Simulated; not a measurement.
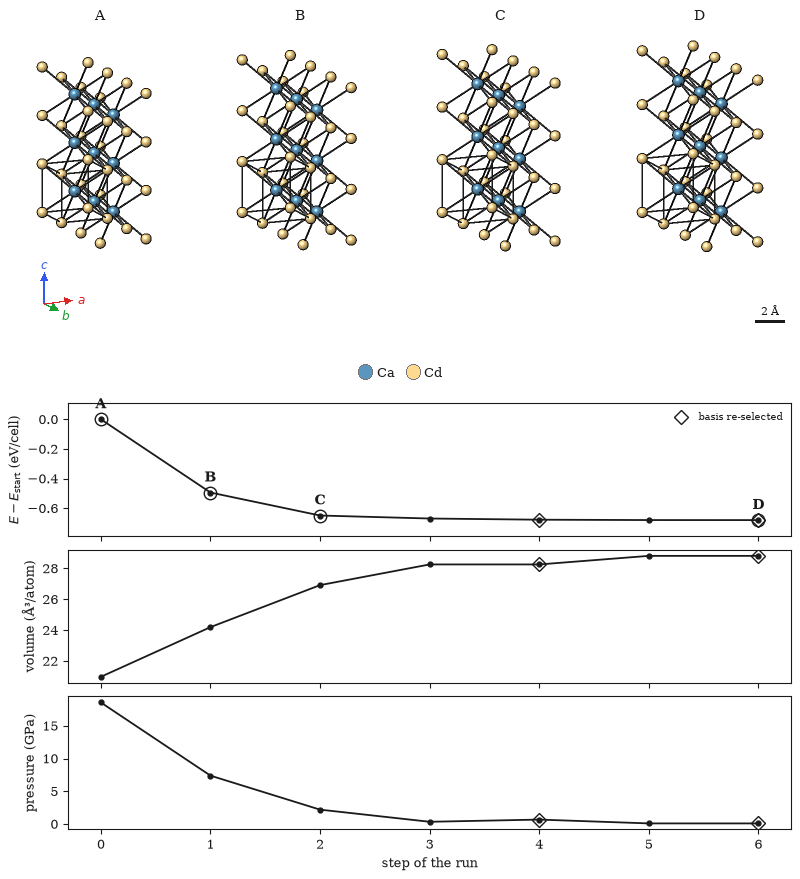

Frames of a relaxation of solid CaCd (a generated structure, set up in Pm-3m) (coarse preliminary run), marked on the history of the run. Style: ball-and-stick. Shown: the cell of the calculation, repeated 1 × 3 × 3 with one cell outlined, from a free direction.

Case: Ag → Cd, Sc → Ca on all its sites, cell and atoms relaxed.

The calculation used an electronic-structure code, DFT PBE, scalar-relativistic, plane waves, PAW.

The input:
```yaml
crystal:
  lattice:
    - [3.4746709886, 0.0, 0.0]
    - [0.0, 3.4746709886, 0.0]
    - [0.0, 0.0, 3.4746709886]
  atoms:
    - { symbol: Ca, position: [0.5, 0.5, 0.5] }
    - { symbol: Cd, position: [0.0, 0.0, 0.0] }
basis:
  ecutwfc: 420
kpoints:
  mp_grid: { grid: [6, 6, 6] }
hamiltonian:
  xc: pbe
scf:
  occupations: { method: gaussian, width: 0.1 }
output:
  forces: true
  stress: true
  eigenvalues: true
relax:
  adjacent_minimum: "off"
  f_tol: 0.05
  max_steps: 60
  cell: { stress_tol: 0.5 }
```

Run as
```bash
dft run input.yaml --threads 1 --pin off --max-ram 1331MiB --backend cpu --events-out ev --progress --plain --runs-dir out
```

> Describe the path.

The energy falls by 0.680 eV per cell of the calculation in 4 accepted moves (6 points after the start). All forces vanish by symmetry, so only the cell relaxes. The pressure goes from 18.55 to 0.09 GPa. The SCF was repeated twice at an unchanged geometry on a basis and grid sized afresh for the cell, which shifted the energy by 8.0 meV per cell of the calculation at most. No atom moves by more than 0.005 Å relative to the cell. The volume changes by +37.4 %, with a = b = c 3.475 → 3.863 Å (+11.2 %). Among the contacts that change: Ca1–Ca1 3.475 → 3.863 Å, Ca1–Cd2 3.009 → 3.345 Å. The space group stays Pm-3m (No. 221). From step 0 to 1: volume +15.3 %, energy −0.494 eV per cell of the calculation. From step 1 to 2: volume +11.3 %, energy −0.155 eV per cell of the calculation. From step 2 to 6: volume +7.0 %, energy −30.9 meV per cell of the calculation.

| step | E − E(0), meV/atom | pressure, GPa | volume, Å³/atom | note |
| --- | --- | --- | --- | --- |
| 0 | 0.00 | 18.55 | 20.975 |  |
| 1 | -246.99 | 7.38 | 24.195 |  |
| 2 | -324.49 | 2.19 | 26.918 |  |
| 3 | -334.61 | 0.34 | 28.258 |  |
| 4 | -338.62 | 0.67 | 28.258 | same geometry, new basis |
| 5 | -339.83 | 0.09 | 28.814 |  |
| 6 | -339.93 | 0.09 | 28.814 | same geometry, new basis |

Cost: the PBE cell relaxation behind this (2 atoms in its input) needed 9.4 s of wall time on one thread (processor not recorded). The program was a development build.
